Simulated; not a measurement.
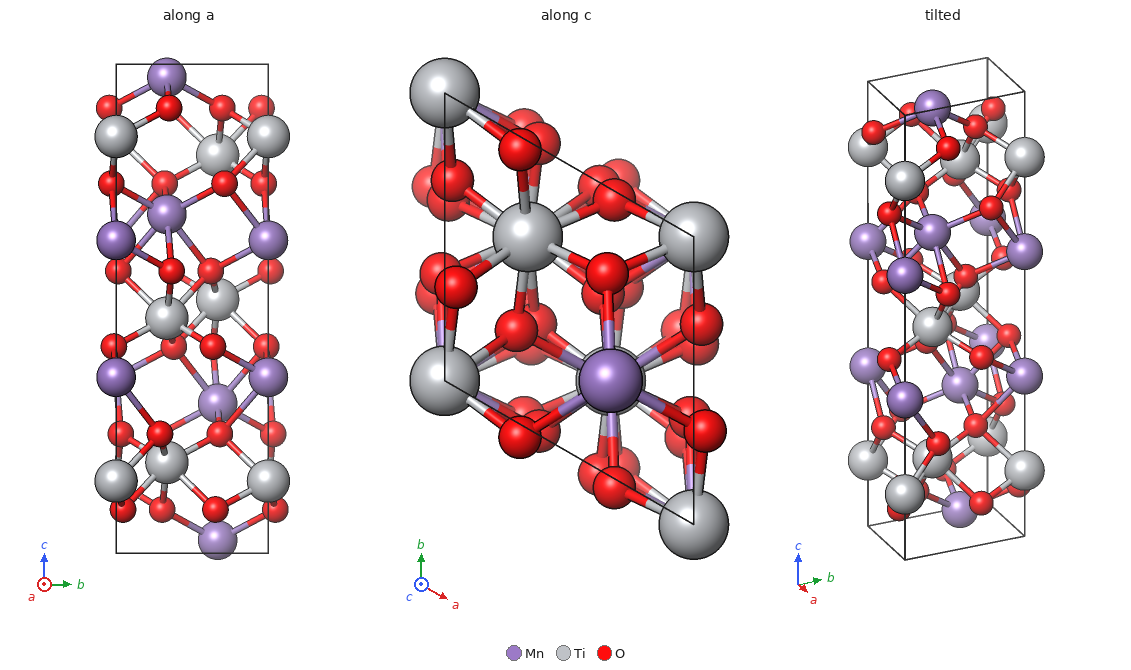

A ball-and-stick picture of a crystal structure, seen along the a axis, along the c axis and slightly off an axis. The conventional unit cell is drawn as a box.

The composition is TiMnO3.

Q: To which atoms is each Ti bonded?

A: Six O in a distorted octahedral arrangement. Some metal-metal contacts may not be counted.

Q: What does the coordination shell of Mn look like?

A: Six O. Some metal-metal contacts may not be counted.

Q: Is the bonded network molecular, chain-like, layered or three-dimensional?

A: The bonds build a three-dimensional framework.

The picture shows a structure as deposited in the Crystallography Open Database, scaled to 101.2 % of the listed volume; the geometry isn't optimised. A calculation with the program used it as input.

At this level of theory the cell isn't at rest (compressed, at 6 GPa), so its distances can differ from those at equilibrium, the more so the softer the solid.

The run behind this (10 atoms in its input) took 66 s of wall time on 2 threads (processor not recorded). The program was a development build.
